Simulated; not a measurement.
System: CdAu3.

```cif
data_structure
_symmetry_space_group_name_H-M 'P 1'
_symmetry_Int_Tables_number 1
_cell_length_a 4.1137
_cell_length_b 4.1137
_cell_length_c 8.0484
_cell_angle_alpha 90.000
_cell_angle_beta 90.000
_cell_angle_gamma 90.000
_cell_volume 136.20
loop_
_atom_site_label
_atom_site_type_symbol
_atom_site_fract_x
_atom_site_fract_y
_atom_site_fract_z
_atom_site_occupancy
Au1 Au 0.00000 0.00000 0.50000 1
Au2 Au 0.50000 0.50000 0.00000 1
Au3 Au 0.50000 0.00000 0.25000 1
Au4 Au 0.00000 0.50000 0.75000 1
Au5 Au 0.00000 0.50000 0.25000 1
Au6 Au 0.50000 0.00000 0.75000 1
Cd1 Cd 0.00000 0.00000 0.00000 1
Cd2 Cd 0.50000 0.50000 0.50000 1
```

Space group I4/mmm; a cell that goes back to a database of computed crystals (as listed there, or changed since), not necessarily the ambient phase; computed pressure about 13 GPa in this cell.

All numbers below come from an electronic-structure code, Kohn-Sham DFT of a periodic cell, PBE, built-in PAW.

Predict the valence pseudo-density and electron localisation function between the atoms.

Au–Au (2.88 Å): the density is about 0.3 e/Å³ at the midpoint; the ELF is about 0.20 at the midpoint (no shared electron pair shows on this line).
Cd–Au (2.88 Å): the density is about 0.25 e/Å³ at the midpoint; the ELF is about 0.20 at the midpoint; no localised pair shows between them.

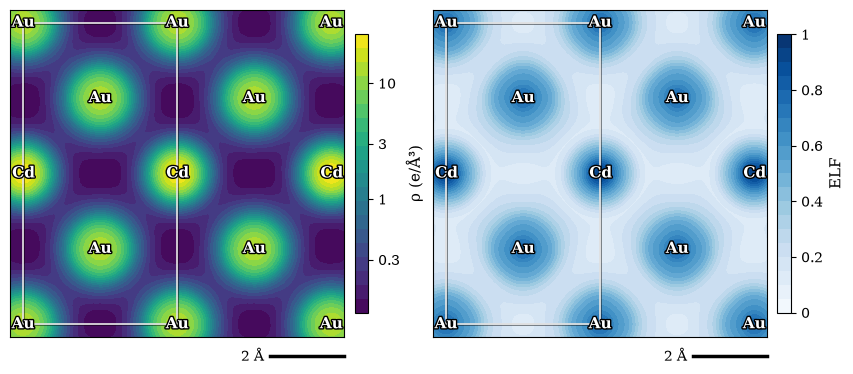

Computed valence pseudo-density and electron localisation function on the (100) plane of the conventional cell, in this order. 

In a PAW calculation such maps are meaningful between the atoms, not at the nuclei.

The PBE single point behind this (4 atoms in its input) took 6.1 s on 2 threads of Intel Xeon at 2.6 GHz (Ice Lake), with a peak memory of 0.54 GiB. The command was `dft run input.yaml --threads 2 --pin off --max-ram 5120MiB --backend cpu --events-out ev --progress --plain --runs-dir out`. The host was shared, and the program was a development build.
